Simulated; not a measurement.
## Nudged elastic band, with input and output: Mg8HO8 (charge +1) (part 3 of 3)

Continued. System: Mg8HO8 (defect cell, 17 atoms in the cell, total charge +1). Method: DFT PBE, scalar-relativistic, plane waves, PAW, no spin polarisation; cutoff 420 eV, 2×2×2 k-mesh, Gaussian smearing of 0.05 eV. The structure derives from an entry of the Crystallography Open Database. It belongs to a series of runs on one base structure; here: band between the two ends.

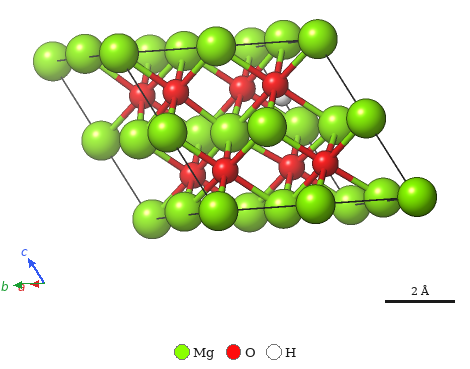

*The input geometry (ball-and-stick view of the cell of the calculation, seen at an oblique angle).*

## Output, continued
```
  k-point 7: bands = ["-64.1663", "-64.1649", "-64.0969", "-64.0865", "-63.6737", "-63.6715", "-63.6705", "-63.6685", "-30.9850", "-30.9739", "-30.9616", "-30.9434", "-30.9387", "-30.8967", "-30.8876", "-30.8860", "-30.8317", "-30.8295", "-30.8209", "-30.8139", "-30.4616", "-30.4594", "-30.4579", "-30.4556", "-30.4521", "-30.4499", "-30.4272", "-30.4250", "-30.4199", "-30.4179", "-30.4078", "-30.4056", "-9.9400", "-8.4656", "-8.3855", "-7.8525", "-7.6287", "-7.4777", "-7.2703", "-7.2586", "1.4334", "4.1372", "4.2787", "4.4912", "4.6263", "4.6344", "5.1248", "5.5972", "5.9330", "6.1308", "6.2603", "6.4066", "6.5656", "6.6186", "6.7740", "6.9581", "6.9902", "7.0174", "7.2180", "7.3332", "7.7614", "7.9506", "7.9650", "8.0156", "14.1945", "15.4006", "16.9132", "17.7922", "17.8364", "17.8499", "17.9285", "18.0484", "19.3690", "19.5064", "19.8354", "19.8522", "19.9044", "20.0675", "20.6747", "20.8675", "21.0276"]
this run last wrote the band of iteration 11 to [file]
--- NEB band (7 images, 11 band iterations, 625 SCF iterations) ---
  forward barrier  = 0.354566 eV
  backward barrier = 0.354546 eV
  lagrangian_above_aufbau_ev (what the smearing adds, to first order; not taken off the barriers): saddle image +0.000000 eV, end points +0.000000 and +0.000000 eV
  climbing image's point = a first-order saddle point (lowest curvatures found: -7.24 and 1.63 eV/Å²)
  energies are F+E_penalty+E_count in eV, relative to image 0
  image     s (Å)  Δ vs image 0  max|band force component| (eV/Å)
      0    0.0000      0.000000                                 —
      1    0.5261      0.097268                          1.134e-2
  *   2    1.0521      0.354566                          8.657e-3
      3    1.6065      0.090452                          2.144e-2
      4    2.1609      0.008180                          9.877e-3
      5    2.7153      0.085698                          3.616e-3
      6    3.2700      0.000020                                 —
  saddle-point geometry (image 2):
  cell:  # Å, volume = 149.3433 Å³
    - [0.0, 4.211, 4.211]
    - [4.211, 0.0, 4.211]
    - [4.211, 4.211, 0.0]
  atoms:
    - { symbol: Mg, position: [0.018348773553589014, -0.0026487132418336213, -0.0030225941805359507] }
    - { symbol: O, position: [0.2566008444551785, 0.257272635403917, 0.24796858897599744] }
    - { symbol: Mg, position: [0.005213479639282131, 0.006697215318416976, 0.4988631358269275] }
    - { symbol: O, position: [0.30147665987580297, 0.21242959657042437, 0.7478816314097108] }
    - { symbol: Mg, position: [0.011772331133227926, 0.502104612365895, 0.004953285656847439] }
    - { symbol: O, position: [0.25678246350574563, 0.7473401503565398, 0.26028283997441237] }
    - { symbol: Mg, position: [0.011799411254342473, 0.5020574876898088, 0.4908513478468754] }
    - { symbol: O, position: [0.2567735553742524, 0.7473279884154541, 0.7453052660612898] }
    - { symbol: Mg, position: [0.5116421871682049, 0.002104327906697845, 0.03479003644622486] }
    - { symbol: O, position: [0.7666070825281529, 0.2570509585537589, 0.23545171020048172] }
    - { symbol: Mg, position: [0.5116790658335884, 0.001942439128191198, 0.4613143138364019] }
    - { symbol: O, position: [0.7665955198641052, 0.25705613633935376, 0.7506025537816056] }
    - { symbol: Mg, position: [0.5070065730209994, 0.5088376937021637, -0.0030345456524548675] }
    - { symbol: O, position: [0.766847014530257, 0.7469840997966517, 0.247927424666596] }
    - { symbol: Mg, position: [0.5164665083134137, 0.4955008414604168, 0.49886849092487495] }
    - { symbol: O, position: [0.7218059144143719, 0.7920292743489409, 0.7479073730227461] }
    - { symbol: H, position: [0.5117906155354843, 0.0025071225518691898, 0.7477308645353331] }
```

## The last band as extended XYZ (Å, eV, eV/Å)
```
17
Lattice="0.0000 4.2110 4.2110 4.2110 0.0000 4.2110 4.2110 4.2110 0.0000" Properties=species:S:1:pos:R:3:forces:R:3 image=0 energy=-19977.43698
Mg   -0.0403    0.0413   -0.0076    0.0009  -0.0009   0.0005
O     2.0742    2.1378    2.1200   -0.0009   0.0010   0.0014
Mg    2.0966    2.1155    0.0072    0.0025  -0.0025  -0.0025
O     4.1877    4.2353    2.1272   -0.0005   0.0007  -0.0004
Mg    2.1114    0.0413    2.1440   -0.0005  -0.0009  -0.0007
O     4.1947    2.1378    4.2405   -0.0014   0.0009   0.0007
Mg    4.1707    2.1006    2.1440    0.0009   0.0005  -0.0008
O     6.2852    4.2283    4.2405   -0.0009   0.0014   0.0007
Mg    0.0118    2.2694    2.0920    0.0006   0.0038  -0.0008
O     2.1013    4.2321    4.2134    0.0012   0.0012  -0.0012
Mg    1.9427    4.2002    2.0920   -0.0039  -0.0006  -0.0008
O     4.1909    6.3217    4.2134   -0.0012  -0.0012  -0.0012
Mg    2.0814    2.1306    4.2333    0.0000   0.0000  -0.0001
O     4.1600    4.2631    6.3657    0.0017  -0.0018  -0.0015
Mg    4.2227    4.2003    4.3717    0.0007  -0.0007   0.0045
O     6.3125    6.3216    6.3349    0.0009  -0.0009   0.0010
H     3.6206    4.8025    2.6934    0.0000  -0.0002   0.0011
17
Lattice="0.0000 4.2110 4.2110 4.2110 0.0000 4.2110 4.2110 4.2110 0.0000" Properties=species:S:1:pos:R:3:forces:R:3 image=1 energy=-19977.33971
Mg   -0.0299    0.0508    0.0283    0.0029  -0.0024  -0.0222
O     2.0905    2.1417    2.1547   -0.0266   0.0249  -0.0027
Mg    2.1100    2.1217    0.0341   -0.0049   0.0068  -0.0122
O     4.1601    4.2830    2.1612    0.0549  -0.0554   0.0086
Mg    2.1215    0.0569    2.1611    0.0041  -0.0038  -0.0043
O     4.2156    2.1563    4.2537   -0.0202   0.0049   0.0142
Mg    4.1749    2.1103    2.1609    0.0047  -0.0028  -0.0036
O     6.2867    4.2274    4.2536   -0.0059   0.0202   0.0142
Mg    0.0718    2.3256    2.1402   -0.0346   0.0175  -0.0135
O     2.0777    4.2268    4.2697   -0.0031   0.0197  -0.0191
Mg    1.9064    4.1606    2.1393   -0.0183   0.0317  -0.0090
O     4.2162    6.3652    4.2696   -0.0195   0.0031  -0.0178
Mg    2.1065    2.1257    4.2780   -0.0141   0.0127   0.0002
O     4.1573    4.2856    6.3688   -0.0207   0.0208   0.0002
Mg    4.1867    4.2558    4.2983    0.0018   0.0005   0.0150
O     6.3961    6.2578    6.3724   -0.0536   0.0543   0.0003
H     3.4617    4.9813    2.2841    0.1532  -0.1526   0.0518
17
Lattice="0.0000 4.2110 4.2110 4.2110 0.0000 4.2110 4.2110 4.2110 0.0000" Properties=species:S:1:pos:R:3:forces:R:3 image=2 energy=-19977.08241
Mg   -0.0239    0.0645    0.0661    0.0080  -0.0060  -0.0002
O     2.1276    2.1247    2.1639   -0.0035  -0.0002  -0.0012
Mg    2.1289    2.1227    0.0502    0.0085  -0.0069   0.0011
O     4.0439    4.4188    2.1641    0.0016   0.0018   0.0026
Mg    2.1352    0.0704    2.1639    0.0029   0.0015  -0.0035
O     4.2431    2.1774    4.2284   -0.0019   0.0042  -0.0034
Mg    4.1811    2.1167    2.1639    0.0006  -0.0025  -0.0024
O     6.2855    4.2198    4.2283   -0.0047   0.0024  -0.0039
Mg    0.1554    2.3010    2.1634   -0.0051  -0.0031   0.0041
O     2.0739    4.2197    4.3106    0.0031   0.0048   0.0012
Mg    1.9508    4.0973    2.1629    0.0024  -0.0016   0.0064
O     4.2433    6.3889    4.3106   -0.0047  -0.0037   0.0004
Mg    2.1299    2.1222    4.2777   -0.0058   0.0052  -0.0046
O     4.1896    4.2732    6.3747   -0.0005   0.0005  -0.0013
Mg    4.1873    4.2756    4.2614   -0.0018   0.0009   0.0013
O     6.4847    6.1890    6.3748   -0.0013   0.0052   0.0055
H     3.1593    5.3038    2.1657    0.0021  -0.0026  -0.0023
17
Lattice="0.0000 4.2110 4.2110 4.2110 0.0000 4.2110 4.2110 4.2110 0.0000" Properties=species:S:1:pos:R:3:forces:R:3 image=3 energy=-19977.34653
Mg    0.0014    0.0603    0.0637    0.0152  -0.0184   0.0011
O     2.1598    2.1112    2.1570    0.0079  -0.0094  -0.0092
Mg    2.1271    2.1429    0.0899    0.0063   0.0057   0.0153
O     4.1382    4.3441    2.1600    0.0457  -0.0446  -0.0014
Mg    2.1412    0.0766    2.1597    0.0004  -0.0028   0.0030
O     4.2424    2.1688    4.2526   -0.0037  -0.0149   0.0117
Mg    4.1951    2.1302    2.1591    0.0081   0.0037   0.0035
O     6.3146    4.2410    4.2526    0.0115  -0.0023   0.0099
Mg    0.1971    2.2363    2.1336    0.0153  -0.0581  -0.0242
O     2.1028    4.2442    4.2656    0.0148  -0.0008  -0.0250
Mg    2.0368    4.0722    2.1302    0.0506  -0.0033  -0.0081
O     4.2387    6.3805    4.2657   -0.0023  -0.0179  -0.0213
Mg    2.1368    2.1350    4.2376    0.0020   0.0010  -0.0218
O     4.2283    4.2564    6.3630    0.0193  -0.0272  -0.0105
Mg    4.2064    4.2755    4.2413    0.0172  -0.0084  -0.0021
O     6.3678    6.3295    6.3714   -0.0587   0.0367   0.0084
H     2.8465    5.6342    2.3298   -0.1497   0.1611   0.0708
17
Lattice="0.0000 4.2110 4.2110 4.2110 0.0000 4.2110 4.2110 4.2110 0.0000" Properties=species:S:1:pos:R:3:forces:R:3 image=4 energy=-19977.42880
Mg    0.0236    0.0456    0.0152   -0.0043   0.0119   0.0101
O     2.1590    2.1362    2.1596   -0.0004   0.0040  -0.0015
Mg    2.0826    2.1966    0.1805    0.0144   0.0027  -0.0200
O     4.2252    4.2742    2.1173   -0.0173   0.0229   0.0099
Mg    2.1453    0.0784    2.1402    0.0043   0.0025   0.0112
O     4.2424    2.1610    4.2389   -0.0020   0.0133   0.0038
Mg    4.2051    2.1400    2.1419    0.0001   0.0060   0.0048
O     6.3327    4.2553    4.2399   -0.0007   0.0072   0.0026
Mg    0.1693    2.1875    2.0841   -0.0072   0.0233   0.0114
O     2.1245    4.2819    4.2146    0.0024   0.0056   0.0062
Mg    2.1076    4.1481    2.1004   -0.0220  -0.0078  -0.0068
O     4.2005    6.3663    4.1978    0.0152   0.0088   0.0198
Mg    2.1474    2.1400    4.1989   -0.0041   0.0055   0.0108
O     4.2442    4.2543    6.3268   -0.0024   0.0072   0.0046
Mg    4.2198    4.2757    4.2149    0.0022   0.0074   0.0057
O     6.3335    6.3719    6.3290    0.0148  -0.0031   0.0119
H     2.7040    5.8793    2.7355    0.0071  -0.1172  -0.0847
17
Lattice="0.0000 4.2110 4.2110 4.2110 0.0000 4.2110 4.2110 4.2110 0.0000" Properties=species:S:1:pos:R:3:forces:R:3 image=5 energy=-19977.35128
Mg    0.0034    0.0235    0.0025   -0.0015  -0.0021  -0.0009
O     2.1690    2.1446    2.1681    0.0010  -0.0013   0.0006
Mg    2.0553    2.1381    0.2080   -0.0002  -0.0050   0.0004
O     4.2372    4.2539    2.1080   -0.0002  -0.0025   0.0008
Mg    2.1311    0.0736    2.1301   -0.0021   0.0016  -0.0014
O     4.2378    2.1435    4.2371   -0.0002  -0.0042   0.0001
Mg    4.1968    2.1457    2.1477    0.0001  -0.0020  -0.0008
O     6.3196    4.2441    4.2346    0.0009  -0.0046  -0.0006
Mg    0.2093    2.1379    2.0548   -0.0026  -0.0038  -0.0014
O     2.1088    4.2539    4.2363    0.0014  -0.0030   0.0003
Mg    2.1332    4.2193    2.1324    0.0026   0.0028   0.0026
O     4.1457    6.3564    4.1449    0.0040  -0.0039   0.0039
Mg    2.1488    2.1457    4.1960   -0.0024  -0.0021   0.0006
O     4.2355    4.2440    6.3189   -0.0008  -0.0049   0.0001
Mg    4.2158    4.2639    4.2150    0.0003  -0.0038   0.0000
O     6.3116    6.3536    6.3113    0.0019  -0.0029  -0.0017
H     2.7933    6.4036    2.7924   -0.0024   0.0417  -0.0029
17
Lattice="0.0000 4.2110 4.2110 4.2110 0.0000 4.2110 4.2110 4.2110 0.0000" Properties=species:S:1:pos:R:3:forces:R:3 image=6 energy=-19977.43696
Mg    0.0072    0.0100    0.0073    0.0062   0.0060   0.0061
O     2.1555    2.1586    2.1557   -0.0017  -0.0018  -0.0017
Mg    2.0928    2.0955    0.1620   -0.0003   0.0002  -0.0021
O     4.2414    4.2441    2.1212    0.0006   0.0013  -0.0013
Mg    2.0926    0.1653    2.0927   -0.0001  -0.0032  -0.0001
O     4.2413    2.1238    4.2415    0.0009  -0.0013   0.0009
Mg    4.2040    2.1478    2.1450    0.0060  -0.0019  -0.0017
O     6.3358    4.2171    4.2143   -0.0016  -0.0031  -0.0031
Mg    0.1618    2.0955    2.0930   -0.0021   0.0002  -0.0003
O     2.1210    4.2441    4.2415   -0.0013   0.0013   0.0006
Mg    2.1449    4.2067    2.1450   -0.0013   0.0056  -0.0013
O     4.2145    6.3386    4.2146   -0.0036  -0.0015  -0.0036
Mg    2.1449    2.1478    4.2041   -0.0016  -0.0019   0.0060
O     4.2142    4.2171    6.3360   -0.0031  -0.0032  -0.0016
Mg    4.2342    4.2369    4.2343    0.0008   0.0009   0.0008
O     6.3385    6.3410    6.3387   -0.0133  -0.0108  -0.0132
H     2.6934    6.9086    2.6936    0.0157   0.0133   0.0156
```

This output came from the following input.

## Input file
```yaml
crystal:
  lattice:
    - [0.0, 4.211, 4.211]
    - [4.211, 0.0, 4.211]
    - [4.211, 4.211, 0.0]
  atoms:
    - { symbol: Mg, position: [0.00877384, -0.01059024, 0.00103113] }
    - { symbol: O, position: [0.25927207, 0.24417763, 0.24839679] }
    - { symbol: Mg, position: [0.0030944, -0.0013917, 0.49927081] }
    - { symbol: O, position: [0.25822052, 0.24692322, 0.74754763] }
    - { symbol: Mg, position: [0.00876678, 0.50036684, 0.00103974] }
    - { symbol: O, position: [0.25927121, 0.74773868, 0.24839622] }
    - { symbol: Mg, position: [0.00876643, 0.50036792, 0.49007079] }
    - { symbol: O, position: [0.2592712, 0.74773847, 0.74483789] }
    - { symbol: Mg, position: [0.51644794, -0.01966155, 0.02247018] }
    - { symbol: O, position: [0.75329427, 0.24727886, 0.25171793] }
    - { symbol: Mg, position: [0.51644483, -0.01965525, 0.48099288] }
    - { symbol: O, position: [0.75329086, 0.24727733, 0.74795338] }
    - { symbol: Mg, position: [0.50848526, 0.49681871, -0.00253054] }
    - { symbol: O, position: [0.76808172, 0.74359082, 0.24428828] }
    - { symbol: Mg, position: [0.51642592, 0.52173745, 0.48104021] }
    - { symbol: O, position: [0.75326498, 0.75109782, 0.74794155] }
    - { symbol: H, position: [0.46013826, 0.17947618, 0.68032575] }
total_charge: 1
basis:
  ecutwfc: 420.0
kpoints:
  mp_grid: { grid: [2, 2, 2] }
hamiltonian:
  xc: pbe
scf:
  occupations: { method: gaussian, width: 0.05 }
  lower_state_search: "off"
neb:
  images: 5
  f_tol: 0.03
  initial_path: idpp
  max_iterations: 26
  spring: 2.0
  final_atoms:
    - { symbol: Mg, position: [0.00120958, 0.00053292, 0.00117081] }
    - { symbol: O, position: [0.2563218, 0.25559372, 0.25628229] }
    - { symbol: Mg, position: [0.01955073, 0.01891052, 0.47807259] }
    - { symbol: O, position: [0.25218809, 0.25153453, 0.75568081] }
    - { symbol: Mg, position: [0.01964102, 0.47732736, 0.01960486] }
    - { symbol: O, position: [0.25219315, 0.7550487, 0.25215637] }
    - { symbol: Mg, position: [0.01055653, 0.49883551, 0.49949105] }
    - { symbol: O, position: [0.24882321, 0.75196396, 0.75261981] }
    - { symbol: Mg, position: [0.47811491, 0.01890692, 0.01951091] }
    - { symbol: O, position: [0.75571848, 0.25153397, 0.25215073] }
    - { symbol: Mg, position: [0.49951371, 0.00987439, 0.49947477] }
    - { symbol: O, position: [0.7526381, 0.24822334, 0.75259842] }
    - { symbol: Mg, position: [0.49952872, 0.49883426, 0.01051815] }
    - { symbol: O, position: [0.75265847, 0.75196294, 0.24878755] }
    - { symbol: Mg, position: [0.50309561, 0.50244417, 0.50305842] }
    - { symbol: O, position: [0.75292427, 0.75234247, 0.75289121] }
    - { symbol: H, position: [0.82032664, -0.18067046, 0.82027518] }
  order_check: true
```

Launched with:
```bash
dft run input.yaml --threads 1 --pin off --max-ram 3072MiB --backend cpu --events-out ev --progress --plain --runs-dir out
```

## Results in brief

- outcome: converged
- highest image above the start: 0.355 eV
- highest image above the end: 0.354 eV
- electrons treated: 128
- hardware: 1 thread of Intel Xeon @ 2.90GHz (Ice Lake), 176 GiB of memory available, shared host
- wall time: 5.9 min
- peak memory: 0.72 GiB

## Remarks

The k-point mesh may be coarse for a cell of this size, so the results may not be converged.
